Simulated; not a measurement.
# CaMg2N2: the cost of one run

Computed with an electronic-structure code (DFT LDA, scalar-relativistic, plane waves, PAW, unless a step's input says otherwise).

2 further runs of the same task are left out: 2 that didn't finish.

**1. The system as given**

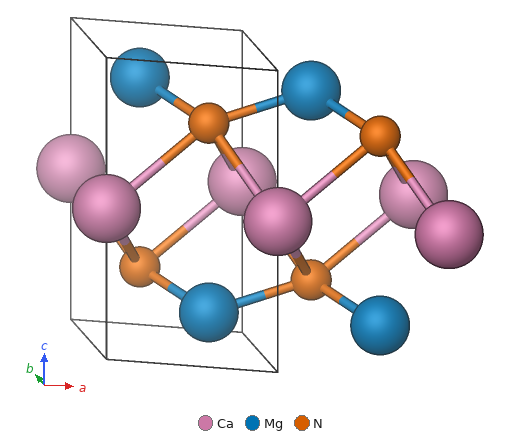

Start, viewed slightly off an axis; calcium pink, magnesium blue, nitrogen orange. 2×1×1 cells are drawn. Atoms on the faces are drawn again on the opposite ones.

Structure file:

```
Ca Mg N
1.0
     3.53666    0.00000    0.00000
    -1.76833    3.06284    0.00000
     0.00000    0.00000    6.05851
Ca Mg N
1 2 2
Direct
  0.00000 0.00000 0.50000
  0.33333 0.66667 0.85991
  0.66667 0.33333 0.14009
  0.33333 0.66667 0.23251
  0.66667 0.33333 0.76749
```

The structure comes from the Materials Project (structure only).

**2. Quick check of gap, pressure and forces**

Input file input.yaml:

```yaml
crystal:
  lattice:
    - [3.5366577909, 0.0, 0.0]
    - [-1.7683288954, 3.0628354914, 0.0]
    - [0.0, 0.0, 6.05850889]
  atoms:
    - { symbol: Ca, position: [0.0, 0.0, 0.5] }
    - { symbol: Mg, position: [0.33333333, 0.66666667, 0.8599052] }
    - { symbol: Mg, position: [0.66666667, 0.33333333, 0.1400948] }
    - { symbol: "N", position: [0.33333333, 0.66666667, 0.23250568] }
    - { symbol: "N", position: [0.66666667, 0.33333333, 0.76749432] }
basis:
  ecutwfc: 420
kpoints:
  mp_grid: { grid: [6, 6, 4] }
hamiltonian:
  xc: lda
scf:
  occupations: { method: gaussian, width: 0.1 }
output:
  forces: true
  stress: true
  eigenvalues: true
```

Started as:

```
$ dft run input.yaml --threads 1 --pin off --max-ram 1228MiB --backend cpu --events-out ev --progress --plain --runs-dir out
```

What time and memory should one allow on 1 thread of an Arm CPU, shared host?

About 3.1 s, with a peak of 0.31 GiB.
